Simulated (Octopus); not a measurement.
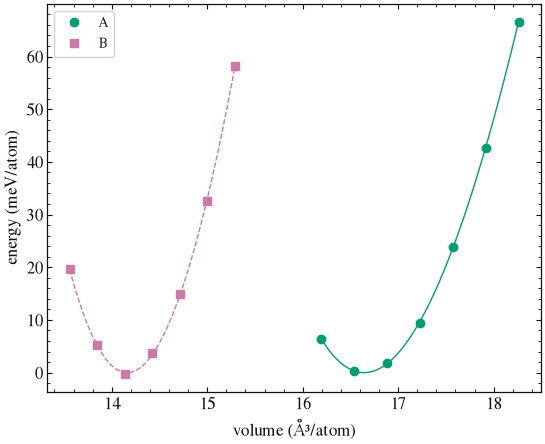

The figure compares two calculations of the energy against volume, each curve from its own zero. The first is for TiRu, space group Pm-3m (No. 221).

The cell holds 2 atoms.

How it was computed, with Octopus 16.4: DFT on a real-space grid with pseudopotentials, no spin polarisation; energies at scaled volumes of the given cell, shape and fractions fixed, counted from the fit's minimum, third-order Birch-Murnaghan fit. Level: PBEsol.

- k mesh: 9×9×9
- occupations: Fermi–Dirac
- smearing width: 0.05 eV
- potentials: pseudodojo_pbesol
- program settings: grid points 26,26,26

In the second, Ru is replaced by Au on all its sites, which gives TiAu in the same structure. The second calculation uses k mesh 8×8×8.

Which of A and B is the second calculation, and what did the change do?

Answer. A. The equilibrium volume rises from 14.16 to 16.64 Å³/atom (+18 %) and the bulk modulus falls from 231 to 161 GPa (−30 %).

For TiAu, limits of the calculation: spin-orbit coupling left out, heavy elements.

V0 and the bulk modulus come from third-order Birch–Murnaghan fits.

Cost: 16 timed runs behind this (PBEsol equation of state; inputs of 2 atoms) took 3.4 to 27 min of wall time each (median 3.6 min), on one thread of Arm Neoverse V2 or Intel Xeon 6975P-C (Granite Rapids). The hosts were shared with other jobs.
